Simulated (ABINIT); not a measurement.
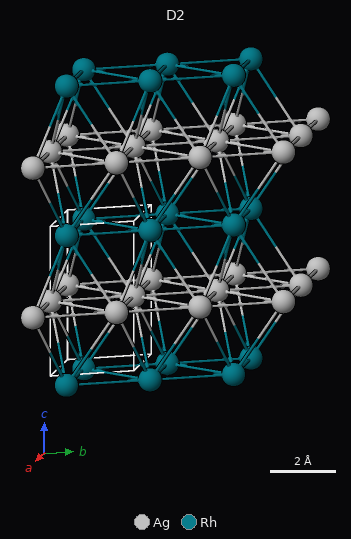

Crystalline AgRh (set up in P-6m2), relaxed (cell and atoms) with several dispersion corrections. The picture shows the result with D2. The picture is a ball-and-stick view of the cell of the calculation, repeated 2 × 3 × 2 with one cell outlined, seen slightly off an axis.

Computed with ABINIT 10.8.3: PBE, JTH PAW PBE v2.0. (plane-wave cutoff 462.6 eV; k-point mesh 11 × 11 × 6; occupations fermi-dirac; smearing width 0.05 eV; no spin polarisation)

```json
{"dispersion correction": "D2", "volume (Å³/atom)": "15.295", "a (Å)": "2.734", "c (Å)": "4.725"}
{"dispersion correction": "D3(BJ)", "volume (Å³/atom)": "15.223", "a (Å)": "2.738", "c (Å)": "4.691"}
{"dispersion correction": "D3", "volume (Å³/atom)": "?", "a (Å)": "?", "c (Å)": "?"}
{"dispersion correction": "none", "volume (Å³/atom)": "15.827", "a (Å)": "2.769", "c (Å)": "4.766"}
```

**Fill in the missing row.**

With D3 the volume is the smallest of the series, below D3(BJ) (15.223). The calculation gives 15.193 Å³/atom (a = 2.734 Å, c = 4.693 Å). In order of volume: D3 < D3(BJ) < D2 < none; the spread is 4.2 %.

Whether another phase lies lower wasn't checked.

Wall-clock times with 2 atoms in the input: PBE cell relaxation, 2.2 min; PBE+D2 cell relaxation, 2.7 min; PBE+D3 cell relaxation, 3.1 min; PBE+D3(BJ) cell relaxation, 3.1 min. They ran on one thread of Arm Neoverse V2. Launch command: `abinit run.abi > log 2>&1`. The times give a sense of scale, and aren't a controlled comparison. The hosts were shared with other jobs.
